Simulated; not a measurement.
System: InSe, space group C2/m (No. 12).

Structure:
```yaml
crystal:
  lattice:
    - [1.60512, 0.00000, -4.27209]
    - [0.00000, 4.11055, 0.00000]
    - [10.14473, 0.00000, 4.26150]
  atoms:
    - { symbol: In, position: [0.85675, 0.00000, 0.38580] }
    - { symbol: In, position: [0.35675, 0.50000, 0.88580] }
    - { symbol: In, position: [0.14325, 0.00000, 0.61420] }
    - { symbol: In, position: [0.64325, 0.50000, 0.11420] }
    - { symbol: Se, position: [0.01723, 0.00000, 0.15472] }
    - { symbol: Se, position: [0.51723, 0.50000, 0.65472] }
    - { symbol: Se, position: [0.98277, 0.00000, 0.84528] }
    - { symbol: Se, position: [0.48277, 0.50000, 0.34528] }
```

How it was computed, with an electronic-structure code: rigid slide of a crystal across a plane by tilting cell vector c, one fault a cell, unrelaxed, by plane-wave density functional theory with PAW datasets, free energies less that of the undisturbed cell; scalar-relativistic. Level: PBEsol, no spin polarisation.

| setting | value |
| --- | --- |
| wave cutoff | 420 eV |
| k mesh | 6×7×3 |
| occupations | Gaussian |
| smearing width | 0.05 eV |
| k shift | (0, 0, 0) (mesh steps) |
| start | relaxed |
| height of the cut | 0 (fraction of cell vector c) |
| slip vector | (1, 0) (multiples of cell vectors a and b) |

Describe the result: the fault energy and shear traction against slip. The slip takes the values 0.0, 0.1, 0.2, 0.3, 0.4, 0.5, 0.6, 0.7, 0.8, 0.9.

The highest fault energy among the points, a lower bound to the barrier to rigid slip along this vector, is 1110 mJ/m² at slip 0.4; no local minimum, hence no metastable fault, shows among the points. The shear traction goes from 0.00 GPa at slip 0.0 to −5.00 GPa at 0.9, not monotonically, with a high of 8.63 GPa at 0.2 and a low of −6.96 GPa at 0.8. The spacing at cut is 2.51 Å.

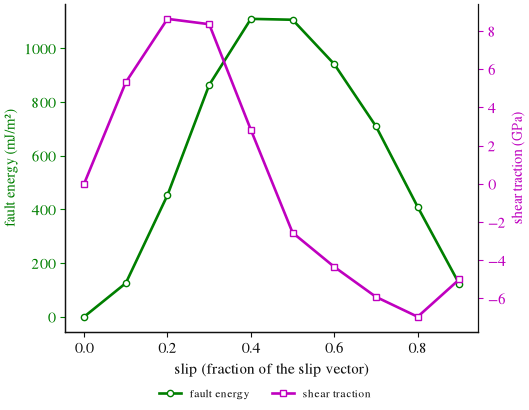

Note: gap closes along the scan on a mesh chosen for the insulator; odd k mesh can miss points on the zone edge.

Time and hardware: 10 of the runs behind this (PBEsol single point; inputs of 8 atoms) took 19 to 25 s of wall time each (median 22 s), on 2 threads of Arm Neoverse V1. Launch command: `dft run input.yaml --threads 2 --pin off --max-ram 5120MiB --backend cpu --events-out ev --progress --plain --runs-dir out`. The hosts were shared, so the times are rough. The program was a development build.
